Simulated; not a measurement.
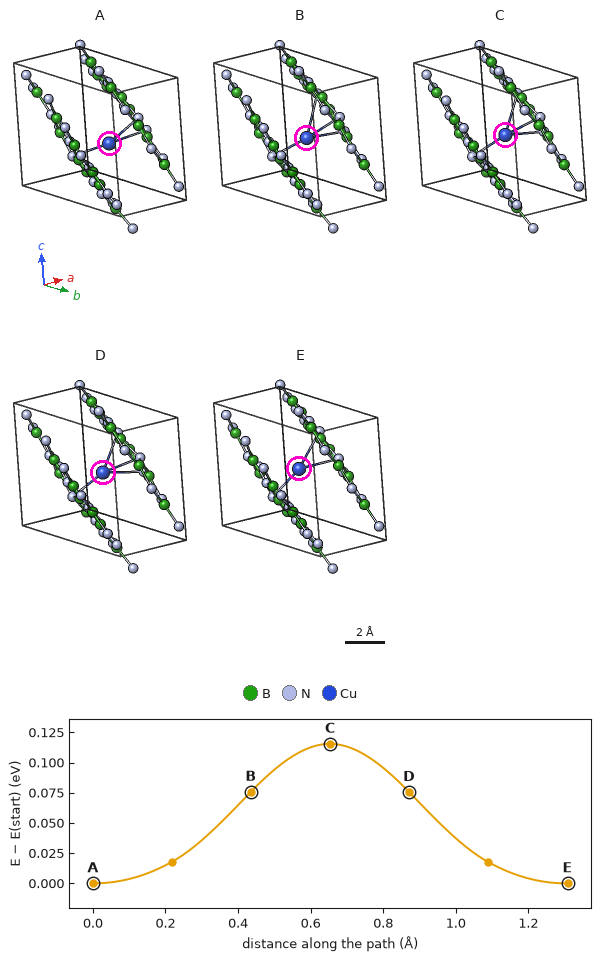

A search for the minimum-energy path of a defect cell of composition CuB₁₆N₁₆ (33 atoms in the cell) by the nudged elastic band. Images are numbered from 0 (start) to 6 (end). Frames A to E are images 0, 2, 3, 4, 6. The picture is a ball-and-stick view of the simulation cell (origin moved), seen from a free direction. The moving atom is ringed, with any periodic copies. Bonds to atoms that aren't drawn are left out.

These are results of DFT PBE+D3(BJ), scalar-relativistic, plane waves, PAW, not measurements. Run with plane-wave cutoff 420 eV; k-point mesh 2 × 2 × 2; Gaussian smearing 0.02 eV; spin collinear; 5 movable images; climbing image.

### What happens along the path, and what is the barrier?

The two ends have the same energy, and the highest point, image 3, lies 0.116 eV above the start. The Cu atom travels furthest, 0.95 Å from end to end, along [0 −1 1], on a path that bends up to 0.10 Å away from the straight line. At the highest image its nearest neighbour (N) is 2.08 Å away, against 2.03 Å at the start, and the surrounding atoms stand up to 0.14 Å off the mean of their end positions. The band converged in 7 iterations. The largest component of the band force went from 0.86 to 0.024 eV/Å. The climbing image converged on the top of the path. Its curvatures weren't checked.

Limits of the set-up: the periodic images lie only 6.7 Å apart, so the values are limited by the cell's size.

The run took 10 min on 4 threads of Arm Neoverse V1, with other jobs on the host, peak memory 2.5 GiB.
